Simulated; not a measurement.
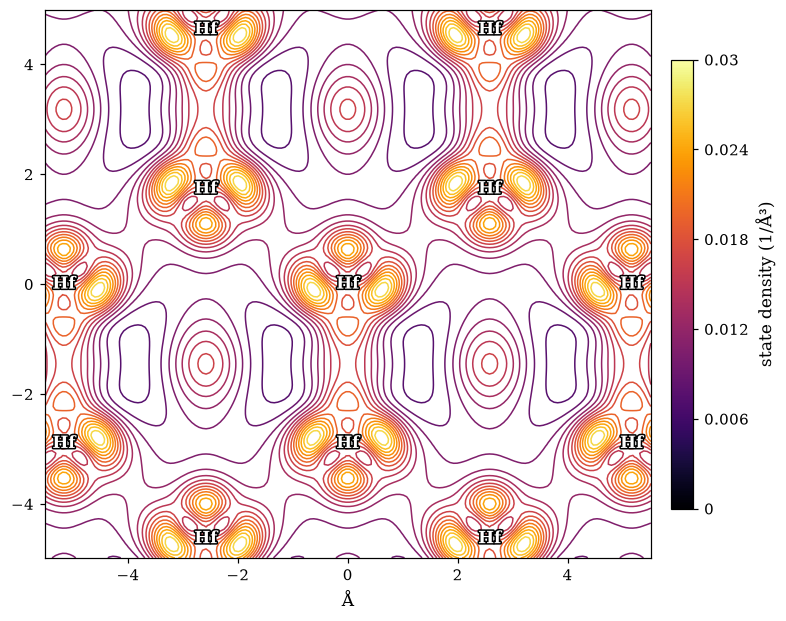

*Hf₂Si. Density of the Kohn–Sham states from −0.25 to +0.25 eV about the Fermi level (the states at the Fermi level), scaled to one electron a cell: a map on the (110) plane of the conventional cell.*

Space group I4/mcm; the calculation finds a residual pressure of about 2 GPa at this fixed cell. The cell comes from a database of computed structures, not from a measurement.

Computed with DFT PBE, scalar-relativistic, plane waves, PAW.

The plotted fields are those of the smooth pseudo-waves, so they aren't physical inside the PAW spheres.

### Which atoms and orbitals make up these states?

Löwdin projections on the PAW files' atomic orbitals give Hf 5d (85 %).
In space (atomic cells sized by Bader volumes) the density divides as Hf about 80 % and Si about 20 %.

The run took 26 s on 2 threads of Arm Neoverse V1, on a shared host, peak memory 0.63 GiB.
